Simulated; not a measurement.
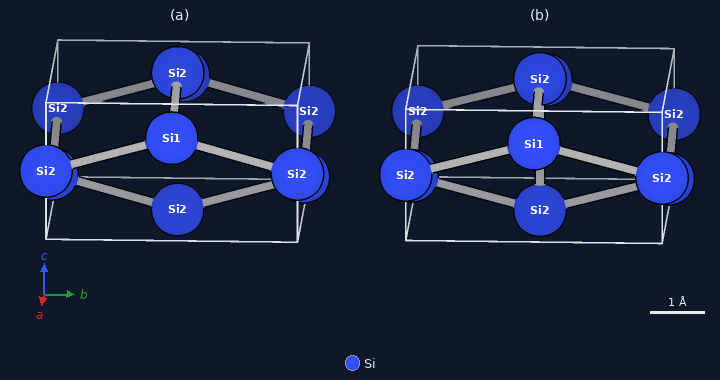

Left: a symmetric starting cell of Si. Right: the same structure after one change, at the same scale. The picture is a ball-and-stick view of the conventional cell (2 times the calculation's cell), seen from a free direction. Lengths and directions refer to the drawn axes.

Method: DFT PBE, scalar-relativistic, plane waves, PAW. Settings: plane-wave cutoff 420 eV; k-point mesh 18 × 18 × 18; occupations gaussian; smearing width 0.1 eV; no spin polarisation.

### What was changed?

The cell is strained by −4.1 % along c and +1.9 % across it (volume −0.4 %), the atoms keeping their fractional coordinates. No relaxation follows. The starting cell wasn't computed here and needn't be at equilibrium, so the pressure needn't be due to the change alone.

### And its effect?

Near-neighbour distances before and after: Si–Si 2.659 → 2.550 Å, Si–Si 2.463 → 2.499 Å. The space group stays I4_1/amd (No. 141). The pressure is 3.3 GPa (not all of it need come from the change, since the unchanged cell can be under pressure at this level too). The principal stresses (compression positive) are 7.4 GPa along c and 1.3 GPa across it. All forces vanish by symmetry.

The PBE single point behind this (2 atoms in its input) took 8.8 s of wall time on one thread (processor not recorded). The program was a development build.
